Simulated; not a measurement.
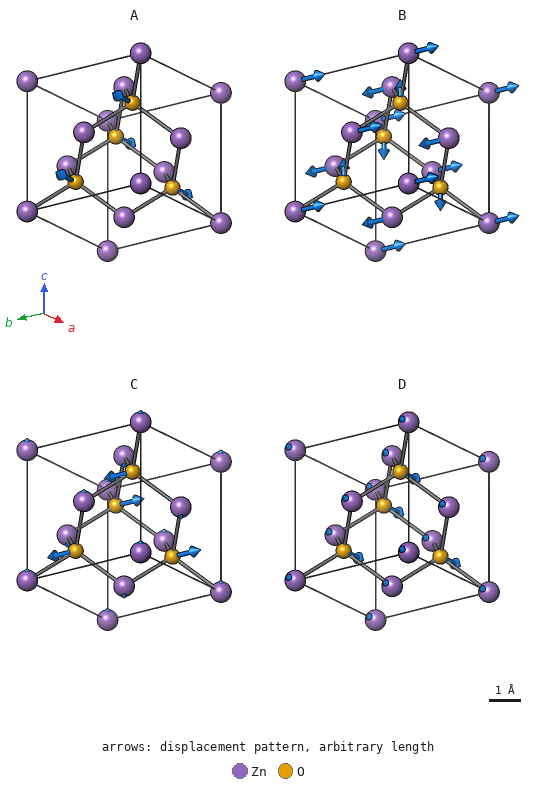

Four modes of solid ZnO at the zone centre of a doubled cell, in no order (one member of each degenerate set). The blue arrows give the relative displacements of the atoms. Style: ball-and-stick. Shown: the conventional cell (2 times the calculation's cell), from a free direction. Lengths and directions refer to the drawn axes.

These are results of an electronic-structure code, DFT PBEsol, scalar-relativistic, plane waves, PAW, not measurements. Set-up: plane-wave cutoff 420 eV; k-point mesh 10 × 10 × 8; occupations gaussian; smearing width 0.05 eV; no spin polarisation.

Frequencies are those without the non-analytic (LO–TO) term.

Q: Rank the modes by frequency, softest first.

A: B (123 cm⁻¹), D (381 cm⁻¹), C (466 cm⁻¹), A (529 cm⁻¹). B, doubly degenerate: Atoms of one kind move against one another, with no net shift of any sublattice; it mainly bends the O–Zn bonds; the kinetic energy is shared as Zn 90 %, O 10 %. D, triply degenerate: The O sublattice moves against the Zn sublattice, along a; the kinetic energy is shared as O 80 %, Zn 20 %. C, doubly degenerate: Atoms of one kind move against one another, with no net shift of any sublattice; the kinetic energy is shared as O 90 %, Zn 10 %. A, non-degenerate: The Zn atoms stay at rest; atoms of one kind move against one another, with no net shift of their sublattice.

The PBEsol phonon run behind this took 51 s of wall time on 2 threads of Arm Neoverse V1, with a peak memory of 0.69 GiB. Command: `dft run input.yaml --threads 2 --pin off --max-ram 5120MiB --backend cpu --events-out ev --progress --plain --runs-dir out`. The host was shared, and the program was a development build.
